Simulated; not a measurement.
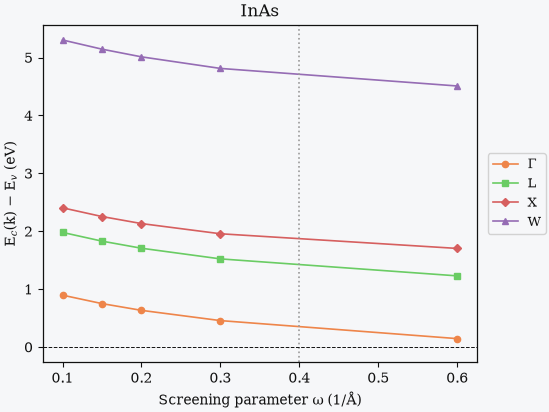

Lowest conduction level at each named k point, counted from the valence-band top at Γ. One run is left out (dotted line).

System: zincblende InAs, space group F-43m (No. 216), 2 atoms in the primitive cell; cubic a = 6.036 Å. The screening parameter of a hybrid of HSE form with 25 % short-range exact exchange is varied; a larger ω cuts the exact exchange off at shorter range. Computed with an electronic-structure code: built-in PAW, no spin polarisation, no spin-orbit coupling, 4×4×4 k mesh, 420 eV cutoff.

| screening | Γ (eV) | L (eV) | X (eV) | W (eV) |
| --- | --- | --- | --- | --- |
| ω = 0.1 Å⁻¹ | 0.90 | 1.98 | 2.40 | 5.30 |
| ω = 0.15 Å⁻¹ | 0.75 | 1.83 | 2.25 | 5.14 |
| ω = 0.2 Å⁻¹ | 0.63 | 1.71 | 2.13 | 5.01 |
| ω = 0.3 Å⁻¹ | 0.46 | 1.52 | 1.96 | 4.81 |
| ω = 0.6 Å⁻¹ | 0.14 | 1.23 | 1.70 | 4.51 |

Estimate the values at ω = 0.4 Å⁻¹.

Answer. Fits through the other points give 0.30 eV at Γ, 1.36 eV at L, 1.81 eV at X and 4.65 eV at W (parabolas). The run itself gives 0.33, 1.39, 1.84 and 4.68 eV, within 0.03 eV of the estimates.

Which of these conduction levels is lowest, and does that change?

Answer. The lowest is the one at Γ, over the whole range, so among these points the gap stays direct.

The k mesh is coarse, so the values aren't converged, least of all with exact exchange. Spin-orbit coupling is left out, which matters for In and As. The PAW data sets were made with another functional.

Cost: 6 timed runs behind this (inputs of 2 atoms) took 9.9 to 11 s of wall time each (median 10 s), on 2 threads of Arm Neoverse V2. Launch command: `dft run input.yaml --threads 2 --pin off --max-ram 5632MiB --backend cpu --events-out ev --progress --plain --runs-dir out`. The hosts were shared, so the times are rough. The program was a development build.
